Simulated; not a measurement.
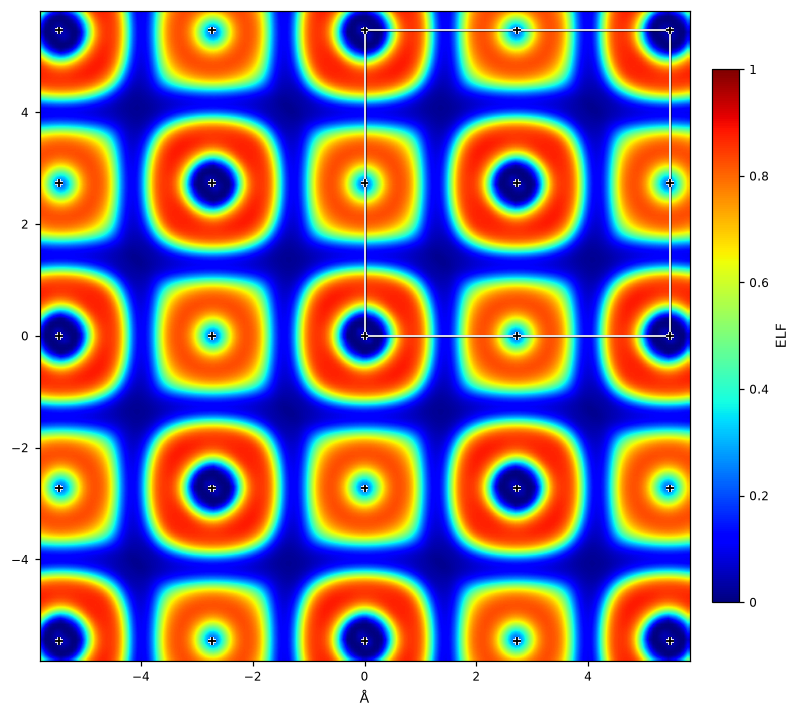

The electron localisation function on a plane through atoms (crosses mark nuclei in the plane).

Level of theory: Kohn-Sham DFT of a periodic cell, HSE06, built-in PAW.

Candidates:
A. BaO, a = 5.46 Å, b = 5.46 Å, c = 5.46 Å, α = 90.00°, β = 90.00°, γ = 90.00°. Space group Fm-3m; computed pressure about 3 GPa in this cell.
B. TiRu, a = 3.00 Å, b = 3.00 Å, c = 3.00 Å, α = 90.00°, β = 90.00°, γ = 90.00°. Space group Pm-3m; computed pressure about 14 GPa in this cell.
C. TiAl, a = 2.84 Å, b = 2.84 Å, c = 4.06 Å, α = 90.00°, β = 90.00°, γ = 90.00°. Space group P4/mmm; computed pressure about −2 GPa in this cell.

**Which candidate gave the map?**

Candidate A: BaO on the (001) plane of the conventional cell, which holds Ba and O. Ba–O (2.73 Å): the ELF is about 0.15 at the midpoint (a largely ionic contact).

Timing: 3 timed runs behind this (HSE06 single point; inputs of 2 atoms) took 15 to 27 s of wall time each, on one NVIDIA H100 GPU, with 2 threads of AMD EPYC 7R13 (Zen 3). The hosts were shared, so the times are rough. The program was a development build.
